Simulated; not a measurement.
AlSi₃₁ (cell charge −1, with a compensating background) (cell with a defect)

```yaml
crystal:
  lattice:
    - [-5.43383, 5.43383, 5.43383]
    - [5.43383, -5.43383, 5.43383]
    - [5.43383, 5.43383, -5.43383]
  atoms:
    - { symbol: Al, position: [0.25000, 0.50000, 0.00000] }
    - { symbol: Si, position: [0.25000, 0.75251, 0.75035] }
    - { symbol: Si, position: [0.25000, 0.00000, 0.50000] }
    - { symbol: Si, position: [0.50251, 0.25035, 0.00000] }
    - { symbol: Si, position: [0.25000, 0.25035, 0.25251] }
    - { symbol: Si, position: [0.50251, 0.50000, 0.75035] }
    - { symbol: Si, position: [0.49965, 0.74965, 0.50216] }
    - { symbol: Si, position: [0.75000, 0.00000, 0.00000] }
    - { symbol: Si, position: [0.49965, 0.00216, 0.24965] }
    - { symbol: Si, position: [0.74784, 0.24749, 0.74749] }
    - { symbol: Si, position: [0.75000, 0.50000, 0.50000] }
    - { symbol: Si, position: [0.00035, 0.75251, 0.00000] }
    - { symbol: Si, position: [0.75216, 0.74965, 0.24965] }
    - { symbol: Si, position: [0.99749, 0.99784, 0.74749] }
    - { symbol: Si, position: [0.99749, 0.24749, 0.49784] }
    - { symbol: Si, position: [0.00035, 0.50000, 0.25251] }
    - { symbol: Si, position: [0.99395, 0.24395, 0.74395] }
    - { symbol: Si, position: [0.99937, 0.50000, 0.50124] }
    - { symbol: Si, position: [0.00187, 0.75063, 0.25063] }
    - { symbol: Si, position: [0.25000, 0.00124, 0.74937] }
    - { symbol: Si, position: [0.99937, 0.00124, 0.00000] }
    - { symbol: Si, position: [0.25000, 0.24937, 0.50124] }
    - { symbol: Si, position: [0.25000, 0.50000, 0.25605] }
    - { symbol: Si, position: [0.50063, 0.75063, 0.75187] }
    - { symbol: Si, position: [0.25000, 0.75605, 0.00000] }
    - { symbol: Si, position: [0.49813, 0.99876, 0.49876] }
    - { symbol: Si, position: [0.50063, 0.25187, 0.25063] }
    - { symbol: Si, position: [0.75124, 0.50000, 0.74937] }
    - { symbol: Si, position: [0.50605, 0.50000, 0.00000] }
    - { symbol: Si, position: [0.74876, 0.74813, 0.49876] }
    - { symbol: Si, position: [0.74876, 0.99876, 0.24813] }
    - { symbol: Si, position: [0.75124, 0.24937, 0.00000] }
```

Theory: DFT PBEsol, scalar-relativistic, plane waves, PAW.

In a PAW calculation such maps are meaningful between the atoms, not at the nuclei.

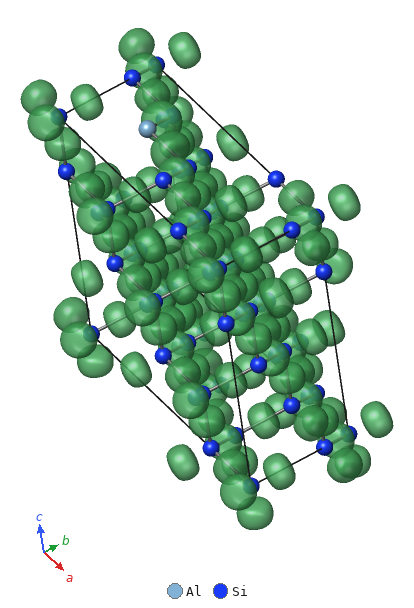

Figure 1. Isosurface of the ELF at 0.8 (green), seen slightly off an axis. Only the valence region is drawn (cores and ρ < 0.01 e/Å³ removed). Sticks mark near contacts.

Question: What do the ELF domains correspond to?

Answer: The surface consists of four regions between bonded Al–Si atoms (shared pairs) and 60 regions between bonded Si–Si atoms (shared pairs), counted in one cell of 32 atoms. Any copies at cell faces, edges or corners count once. Profiles from the grid: Si–Si (2.34 Å): the ELF peaks at about 0.95 between the atoms (a covalent bond). Al–Si (2.41 Å): the ELF peaks at about 0.95 between the atoms; a shared electron pair.

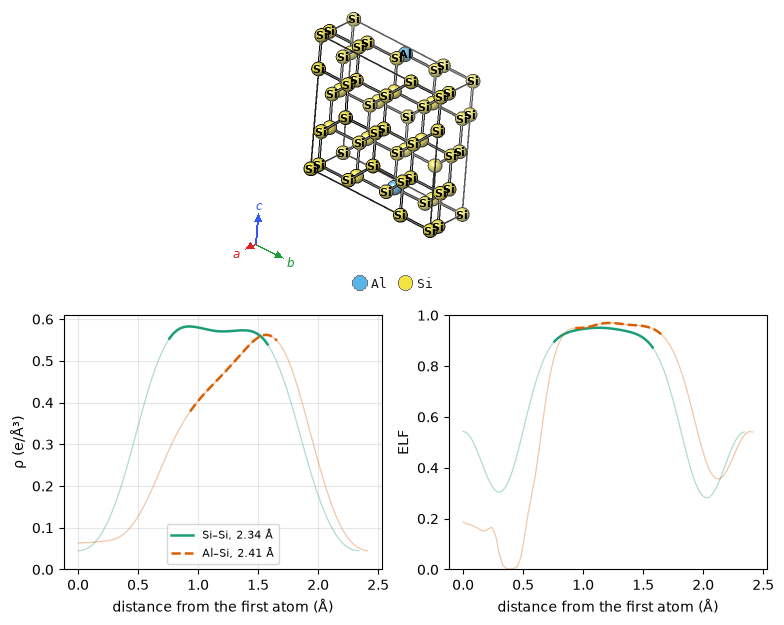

Figure 2. Valence charge density (pseudo) and electron localisation function along straight lines between neighbouring atoms. Thin, pale parts lie inside the atomic spheres. The structure is drawn too.

Question: Compare the contacts.

Answer: Si–Si (2.34 Å): ρ is about 0.57 e/Å³ halfway; the ELF peaks at about 0.95 between the atoms: localised, covalent bonding.
Al–Si (2.41 Å): ρ is about 0.47 e/Å³ halfway; the ELF peaks at about 0.95 between the atoms: localised, covalent bonding.

Question: Does the calculation give a band gap?

Answer: It is gapped, with a Kohn–Sham gap of 0.45 eV at the computed k-points, an upper bound to the gap of this method.

A run of the PBEsol relaxation behind this (32 atoms in its input) needed 23 s of wall time on 4 threads of Arm Neoverse V1, with a peak memory of 1.3 GiB. The command was `dft run input.yaml --threads 4 --pin off --max-ram 6144MiB --backend cpu --events-out ev --progress --plain --runs-dir out`. The host was shared, so the time is rough. The program was a development build.
